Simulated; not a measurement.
**Run report: CuRhO2, band-structure calculation (part 2 of 2)**

The same run, continued: CuRhO2 (C2/m, 4 atoms in the cell); DFT, PBE, plane waves, PAW, no spin polarisation; cutoff 420 eV, 10×10×10 k-mesh, Fermi–Dirac smearing of 0.02 eV. The structure derives from a Materials Project entry. The geometry comes from this level: r2SCAN (a point of a series of strains). It belongs to a series of runs on one base structure; here: uniaxial_x strain -2.1%.

Geometry of the input (Å; fractional positions):
```
1.5107  0.8907  5.6743
-1.5107  0.8907  5.6743
0.0000  -1.7814  5.6743
Cu 0.0000  0.0000  0.0000
Rh 0.5000  0.5000  0.5000
O  0.8906  0.8906  0.8986
O  0.1094  0.1094  0.1014
```

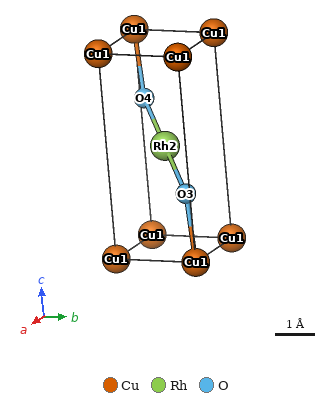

*The structure as given in the input (ball-and-stick view of the reduced cell, seen slightly off an axis; atoms are numbered from 1 in the order of the input). An atom can appear more than once, as a periodic image.*

### File bands.tsv, continued
```
1.871740	-112.377021	-79.056481	-69.971857	-69.663657	-69.662541	-47.098435	-47.092047	-46.861236	-19.801605	-19.561706	-7.446774	-7.173703	-6.840009	-6.428539	-5.903429	-5.088941	-2.514008	-2.341513	-2.337791	-2.088550	-1.724076	-1.716318	-0.814302	-0.386241	1.624744	1.717987	4.269894	5.204277	8.042168
2.259162	-112.377020	-79.056676	-69.971865	-69.663342	-69.662691	-47.113824	-47.074535	-46.861469	-19.776694	-19.593525	-7.412264	-7.147254	-6.790167	-6.447957	-5.991354	-5.087401	-2.491983	-2.364287	-2.315998	-2.087826	-1.728048	-1.668448	-0.907968	-0.376452	1.614769	1.698339	4.204765	5.249189	8.071904
3.008842	-112.377052	-79.057954	-69.971924	-69.665588	-69.659629	-47.147074	-47.019173	-46.864529	-19.864849	-19.583737	-8.056021	-7.079668	-6.637553	-6.259492	-5.766113	-5.025902	-3.012758	-2.209208	-1.945404	-1.871628	-1.800681	-1.233021	-0.963602	-0.853000	1.692712	2.146949	2.737773	5.432559	10.410053
3.733137	-112.377032	-79.056650	-69.971872	-69.663127	-69.662946	-47.112891	-47.076209	-46.861382	-19.757355	-19.611278	-7.376268	-7.083796	-6.842249	-6.479694	-6.026667	-5.091522	-2.465122	-2.392219	-2.324667	-2.034186	-1.752592	-1.658616	-0.892022	-0.379749	1.570867	1.700099	4.481394	4.980639	8.021272
4.106903	-112.377019	-79.056528	-69.971864	-69.663369	-69.662782	-47.106339	-47.083852	-46.861247	-19.787890	-19.576238	-7.421054	-7.085007	-6.885255	-6.475265	-5.944604	-5.077662	-2.490605	-2.371607	-2.346964	-2.042560	-1.738419	-1.694639	-0.836475	-0.383832	1.601895	1.691863	4.515749	4.973147	7.990424
4.755692	-112.377062	-79.057970	-69.971934	-69.665585	-69.659636	-47.147073	-47.019185	-46.864528	-20.024291	-19.405309	-8.378965	-7.074884	-6.767091	-6.297224	-4.845502	-4.617608	-3.320539	-2.751700	-2.282837	-1.873160	-1.841928	-1.250952	-1.069546	-0.568474	1.521474	2.436874	2.544877	6.284885	8.636726
6.436324	-112.377241	-79.063598	-69.972232	-69.662601	-69.658828	-47.082479	-47.002648	-46.876134	-20.110155	-19.600226	-8.218166	-6.898082	-6.805911	-6.516344	-4.791919	-4.776724	-3.156268	-2.584873	-2.224645	-2.095366	-2.069620	-1.403259	-1.159317	-0.658118	0.379060	2.271703	3.653638	7.269953	8.848259
8.105141	-112.377020	-79.056606	-69.971864	-69.663905	-69.662200	-47.110104	-47.078432	-46.861491	-19.821536	-19.547447	-7.580952	-7.080627	-6.899813	-6.259029	-5.973670	-5.024567	-2.590719	-2.432009	-2.301278	-2.069872	-1.746626	-1.588754	-0.924973	-0.362869	1.629436	1.760494	4.052868	5.350239	8.233384
9.070078	-112.377254	-79.063532	-69.972237	-69.663191	-69.658245	-47.118571	-46.973400	-46.874861	-20.064779	-19.614067	-8.189958	-6.852344	-6.672136	-6.631976	-4.883791	-4.673987	-3.201674	-2.657686	-2.207411	-2.018625	-1.941604	-1.419750	-1.120832	-0.736089	0.311471	2.239030	3.606066	7.270113	8.305300
```

### File rho_z.tsv
```
# z_ang	rho[e/angstrom^3]
# format = dft-planar-average/11
# lattice	1.510660704	0.890707071	5.674302073
# lattice	-1.510660704	0.890707071	5.674302073
# lattice	0.000000000	-1.781414142	5.674302073
# sites	4
# site	29	0.000000000	0.000000000	0.000000000
# site	45	0.000000000	0.000000000	8.511453110
# site	8	0.000000000	-0.014129860	15.206077212
# site	8	0.000000000	0.014129860	1.816829008
0.000000	2.156433e0
0.247807	2.003439e0
0.495614	1.637504e0
0.743421	1.238742e0
0.991227	9.250731e-1
1.239034	7.251841e-1
1.486841	6.271672e-1
1.734648	6.122585e-1
1.982455	6.609127e-1
2.230262	7.506112e-1
2.478068	8.590993e-1
2.725875	9.565266e-1
2.973682	9.975758e-1
3.221489	9.565266e-1
3.469296	8.590993e-1
3.717103	7.506112e-1
3.964909	6.609127e-1
4.212716	6.122585e-1
4.460523	6.271672e-1
4.708330	7.251841e-1
4.956137	9.250731e-1
5.203944	1.238742e0
5.451750	1.637504e0
5.699557	2.003439e0
```

### File v_z.tsv
```
# z_ang	v_es[eV]	v_tot[eV]
# format = dft-planar-average/11
# xc	pbe
# density_cutoff_ev	1680
# datasets	Cu=:simpson_from_first_knot:soft	Rh=:simpson_from_first_knot:soft	O=:simpson_from_first_knot:soft
# lattice	1.510660704	0.890707071	5.674302073
# lattice	-1.510660704	0.890707071	5.674302073
# lattice	0.000000000	-1.781414142	5.674302073
# sites	4
# site	29	0.000000000	0.000000000	0.000000000
# site	45	0.000000000	0.000000000	8.511453110
# site	8	0.000000000	-0.014129860	15.206077212
# site	8	0.000000000	0.014129860	1.816829008
0.000000	3.127924e0	-9.827509e0
0.247807	3.341944e0	-9.530502e0
0.495614	4.001742e0	-8.637221e0
0.743421	5.030996e0	-7.272976e0
0.991227	6.059889e0	-5.875482e0
1.239034	6.748572e0	-4.835832e0
1.486841	7.134077e0	-4.135805e0
1.734648	7.243630e0	-3.752264e0
1.982455	7.082365e0	-3.696572e0
2.230262	6.611217e0	-4.037013e0
2.478068	5.983662e0	-4.624968e0
2.725875	5.568491e0	-5.051650e0
2.973682	5.436520e0	-5.194658e0
3.221489	5.568491e0	-5.051650e0
3.469296	5.983662e0	-4.624968e0
3.717103	6.611217e0	-4.037013e0
3.964909	7.082365e0	-3.696572e0
4.212716	7.243630e0	-3.752264e0
4.460523	7.134077e0	-4.135805e0
4.708330	6.748572e0	-4.835832e0
4.956137	6.059889e0	-5.875482e0
5.203944	5.030996e0	-7.272976e0
5.451750	4.001742e0	-8.637221e0
5.699557	3.341944e0	-9.530502e0
```

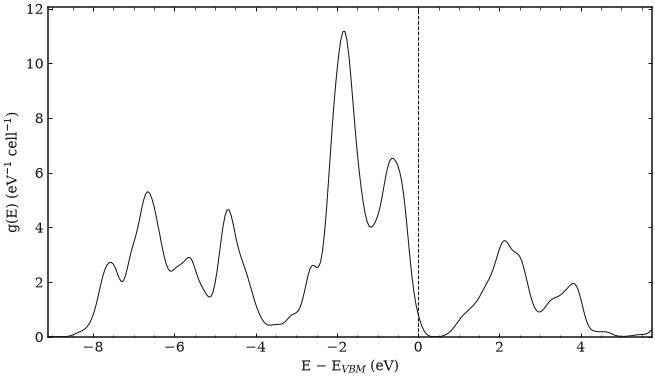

*Density of states (the curve is built from the levels of the k mesh with Gaussians 0.3 eV wide, which also blur the band edges), with energies from the valence-band top.*

There is a gap of 0.75 eV on the k-point mesh. Small ripples come from the finite k-point mesh.

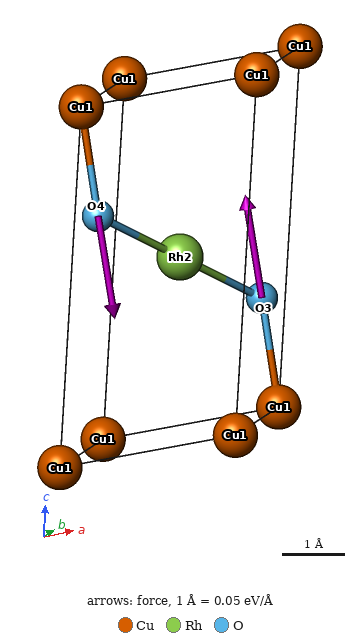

*Forces on the atoms as pink arrows (ball-and-stick view of the reduced cell, seen slightly off an axis; atoms are numbered from 1 in the order of the input).*

The largest act on O3, O4 (0.09 eV/Å). The geometry is not a stationary point of this energy.

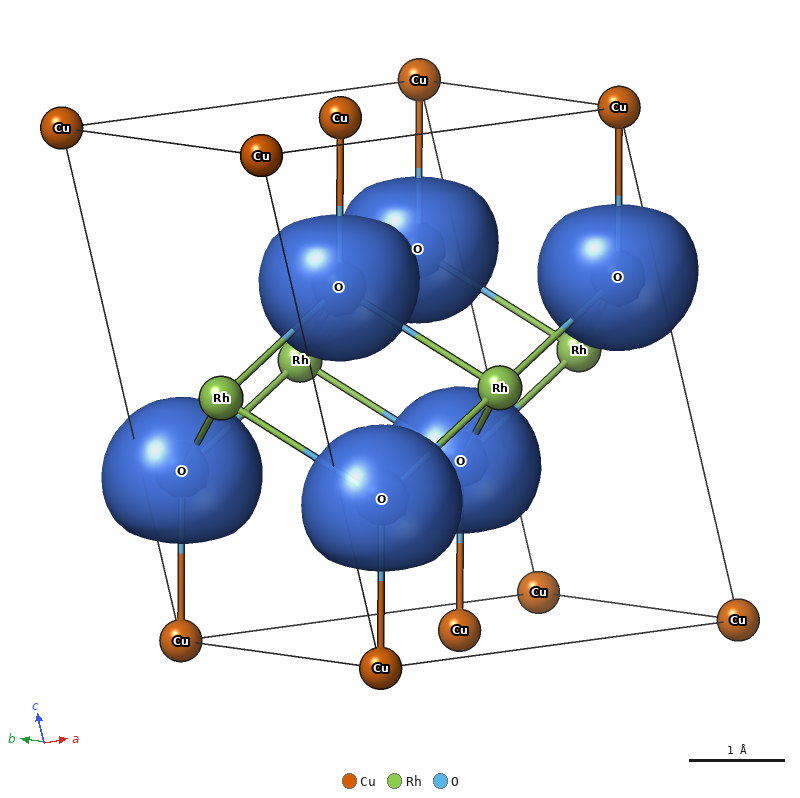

*Isosurface of the electron localisation function at 0.6 (blue), seen at an oblique angle. Core shells and regions of very low density are left out. Sticks mark near contacts. The outline is the cell set on symmetry axes.*

Along the contacts the grid gives the following. Cu–O (1.82 Å): the ELF is about 0.25 at the midpoint. Rh–O (2.04 Å): the ELF is about 0.15 at the midpoint. In a PAW calculation such maps are meaningful between the atoms, not at the nuclei.

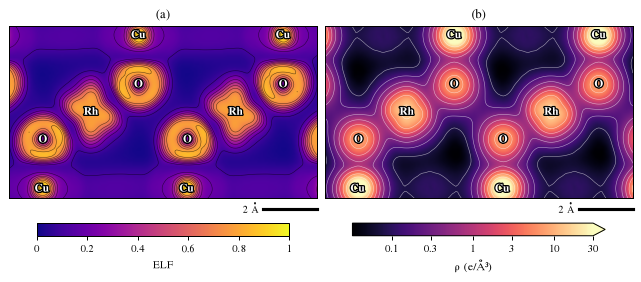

*(a) ELF; (b) valence charge density (pseudo) on the (010) plane of the conventional cell.*

Atoms in the plane: Cu, Rh and O. Cu–O (1.82 Å): ρ is about 0.91 e/Å³ halfway; the ELF is about 0.25 at the midpoint. Rh–O (2.04 Å): the density is about 0.7 e/Å³ at the midpoint; the ELF is about 0.15 at the midpoint. Away from the nuclei the density in this plane falls to 0.03 e/Å³ at its lowest. The strong features right at Cu and Rh lie inside the PAW spheres (semicore, d or f shells) and say nothing about bonding.

Time and hardware: the PBE single point behind this (4 atoms in its input) took 5.4 s of wall time on 4 threads of Arm Neoverse V2, with a peak memory of 0.52 GiB. The command was `dft run input.yaml --threads 4 --pin off --max-ram 4608MiB --backend cpu --events-out ev --progress --plain --runs-dir out`. The host was shared with other jobs. The program was a development build.
